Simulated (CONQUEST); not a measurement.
**A series of single points on BaS**

System: BaS (4 atoms in the cell).
Method: Kohn-Sham DFT of a periodic cell, PBEsol, PseudoDojo NC PBEsol, no spin polarisation (CONQUEST 1.3).

The 7 runs differ only in the geometry, by an even scaling of the cell at fixed fractional positions. The structure derives from an entry of the Crystallography Open Database.

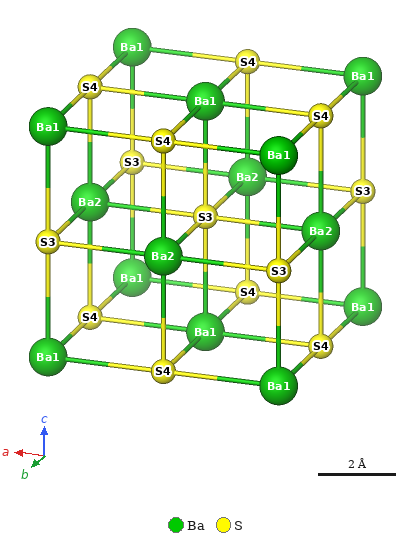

Figure 1. The structure of run 4 (ball-and-stick view of the cell 2 times as large as that of the calculation, set on its symmetry axes, seen at an oblique angle; atoms are numbered from 1 in the order of the input). An atom can appear more than once, as a periodic image.

**Input of run 4**
```
IO.Title BaS
IO.Coordinates coords.dat
IO.FractionalAtomicCoords T
IO.Iprint 2
IO.Iprint_init 1
General.NumberOfSpecies 2
General.PseudopotentialType hamann
AtomMove.TypeOfRun static
AtomMove.FullStress T
Grid.PointsAlongX 48
Grid.PointsAlongY 48
Grid.PointsAlongZ 60
DM.SolutionMethod diagon
Diag.MPMesh T
Diag.GammaCentred T
Diag.MPMeshX 6
Diag.MPMeshY 6
Diag.MPMeshZ 4
Diag.kT 0.00183747
minE.SCTolerance 1e-6
SC.MaxIters 100
IO.AtomChargeOutput T
%block ChemicalSpeciesLabel
1 137.330 Ba
2 32.070 S
%endblock
```

Command:
```bash
OMP_NUM_THREADS=1 Conquest
```

Lattice vectors (Å) and fractional positions of run 4:
```
   4.516645    0.000000    0.000000
   0.000000    4.516645    0.000000
   0.000000    0.000000    6.387500
Ba  0.000000  0.000000  0.000000
Ba  0.500000  0.500000  0.500000
S   0.000000  0.000000  0.500000
S   0.500000  0.500000  0.000000
```

Run 6 has the same physical settings and fractional positions; its lattice vectors (Å) are:
```
   4.576081    0.000000    0.000000
   0.000000    4.576081    0.000000
   0.000000    0.000000    6.471556
```

**Results, with one run withheld**

| run | volume per atom (Å³) | free energy per atom, from the lowest run given (meV) | pressure (GPa) | gap on the mesh (eV) |
| --- | --- | --- | --- | --- |
| 1 | 30.622 | 16.30 | 2.99 | 1.77 |
| 2 | 31.273 | 6.38 | 1.94 | 1.81 |
| 3 | 31.925 | 0.96 | 0.80 | 1.85 |
| 4 | 32.576 | 0.00 | −0.29 | 1.89 |
| 5 | 33.228 | 3.29 | −1.24 | 1.92 |
| 6 | 33.879 | ? | ? | ? |
| 7 | 34.531 | 18.69 | −2.63 | 1.98 |

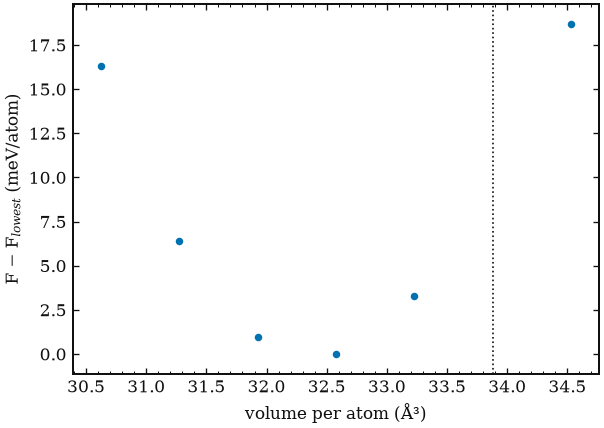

Figure 2. Free energy per atom of the runs given; the dotted line marks run 6.

What should run 6 give?

A cubic polynomial in V^(−2/3) (the Birch–Murnaghan form), fitted to the 6 runs given, misses them by at most 0.17 meV per atom. With x = V^(−2/3) − 0.09856 Å⁻², it reads F = 0.023327 + 311.27 x + 1.1395e+06 x² + 8.1663e+06 x³ (meV per atom). At run 6 it gives 9.45 meV per atom, and the run itself gives 9.60. The slope of the fit gives a pressure −dF/dV of −1.93 GPa there, and the run prints −1.89 GPa. The fit has its minimum at 32.386 Å³ per atom, where V d²F/dV² gives 48.4 GPa: the bulk modulus at this level, since symmetry fixes the shape and the positions. The gap on the mesh goes, without turning, from 1.77 eV in run 1 to 1.98 eV in run 7; run 6 has 1.96 eV. These are gaps of this functional on this mesh, which can miss the band edges; they aren't the measured gap.

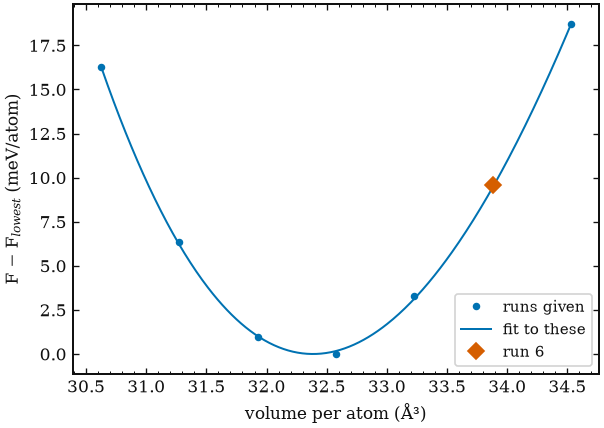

Figure 3. The fit and the withheld run.

**Some lines of the output (run 6)**
```
[...]
      Using Fermi-Dirac smearing
          DFT Total Energy                 :       -78.467152171943482 Ha
          DFT Total Energy                 :       -78.499413839219869 Ha
          DFT Total Energy                 :       -78.504108524575003 Ha
          DFT Total Energy                 :       -78.504125182540918 Ha
          DFT Total Energy                 :       -78.504126893118126 Ha
          DFT Total Energy                 :       -78.504127335815213 Ha
      |* DFT total energy        =       -78.504127335815213 Ha
    force: Average pressure:     -1.88843620 GPa
```

Notes: With a small basis of atomic orbitals these values can differ much from converged plane-wave results.

Timing: 7 timed runs behind this (PBEsol equation of state) needed 64 to 77 s of wall time each (median 71 s), on one thread of Intel Xeon Platinum 8375C (Ice Lake). The hosts were shared with other jobs, which can slow a run.
